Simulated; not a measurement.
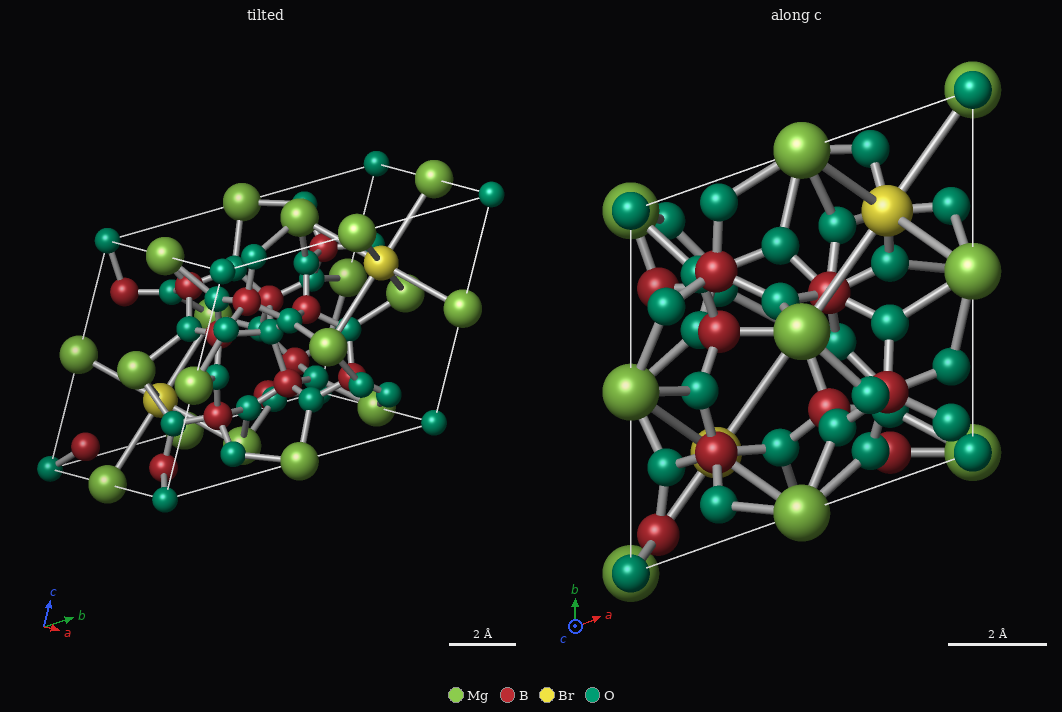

Structure drawing (ball-and-stick), viewed slightly off an axis and along the c axis. The box is the unit cell; atoms on or close to its faces, edges and corners are drawn wherever they repeat. Cell: a = 8.622 Å, b = 8.622 Å, c = 8.622 Å, α = 60.00°, β = 60.00°, γ = 60.00°.

- The compound is Mg$_{3}$B$_{7}$BrO$_{13}$.
- The structure has F-43c (No. 219) symmetry and a face-centred cubic lattice.
- With Z = 2, the cell contains 6 Mg, 14 B, 2 Br, 26 O.
- Taking every contact within bonding distance, one finds Mg 6, B 4, Br 6 and O 3 to 4 (mean 3.1).

It goes back to a structure listed in the Materials Project. Earlier steps of the study may have refined or changed the cell and positions. It was run through an electronic-structure code as a DFT input.

At this level of theory the cell isn't at rest (stretched, at -5 GPa), so its distances can differ from those at equilibrium, the more so the softer the solid.

The run behind this (48 atoms in its input) took 3.5 min of wall time on one thread of Arm Neoverse N1. Command: `dft run input.yaml --threads 1 --pin off --max-ram 2560MiB --backend cpu --events-out ev --progress --plain --runs-dir out`. The host was shared, and the program was a development build.
